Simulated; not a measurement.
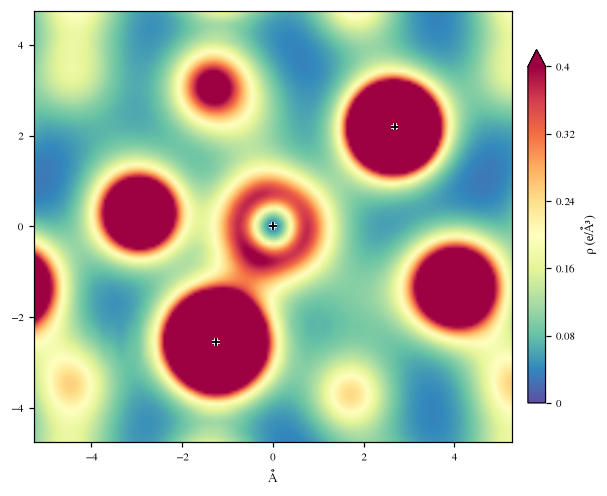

The valence charge density (pseudo) on a plane through atoms (crosses mark nuclei in the plane).

These are results of an electronic-structure code, DFT PBE, scalar-relativistic, plane waves, PAW, not measurements.

Candidates:
A. In$_{11}$Si$_{2}$Bi$_{11}$ (amorphous cell), a = 9.84 Å, b = 8.79 Å, c = 8.71 Å, α = 81.39°, β = 89.84°, γ = 89.33°. 
B. Co, a = 2.42 Å, b = 2.42 Å, c = 3.90 Å, α = 90.00°, β = 90.00°, γ = 120.00°. Space group P6₃/mmc; changed on purpose from its base cell (volume × 0.91, shape and atoms relaxed); computed pressure about 26 GPa in this cell; spin-polarised.
C. ZnCu, a = 2.84 Å, b = 2.84 Å, c = 2.84 Å, α = 90.00°, β = 90.00°, γ = 90.00°. Space group Pm-3m; changed on purpose from its base cell (volume × 0.88); computed pressure about 20 GPa in this cell; computed without spin polarisation.

Which candidate gave the map?

Candidate A: In$_{11}$Si$_{2}$Bi$_{11}$ on the (001) plane of the calculation cell, which holds Bi, In and Si.

Timing: 3 timed runs behind this (inputs of 2 to 24 atoms) needed 2.9 s to 5 min of wall time each, on 1 to 2 threads of Arm Neoverse V1 or Arm Neoverse V2. The hosts were shared, and the program was a development build.
